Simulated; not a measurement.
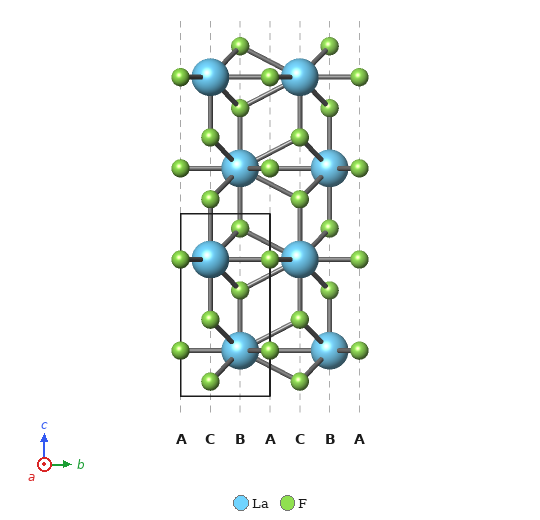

The picture looks along a close-packed row of the hexagonal mesh; c points upwards. The dashed lines mark the three columns A (0, 0), B (1/3, 2/3) and C (2/3, 1/3). The sequence starts with the first layer at or above the cell's origin.

The compound is LaF₃ (space group P6_3/mmc, No. 194), taken as the end point of a relaxation with the program, DFT, PAW plane waves, r2scan.

Give the sequence of layers in one repeat, with element and column.

F(C) – F(A)+La(B) – F(C) – F(B) – F(A)+La(C) – F(B) (six layers in 7.34 Å).

Heights of the layers:

```csv
layer,atoms (column),height (Å),to next (Å)
1,F(C),0.59,1.25
2,F(A)+La(B),1.84,1.25
3,F(C),3.08,1.18
4,F(B),4.26,1.25
5,F(A)+La(C),5.51,1.25
6,F(B),6.75,1.18
```

The run behind this (8 atoms in its input) took 1.8 min of wall time on 2 threads of Arm Neoverse V1. The host was shared, and the program was a development build.
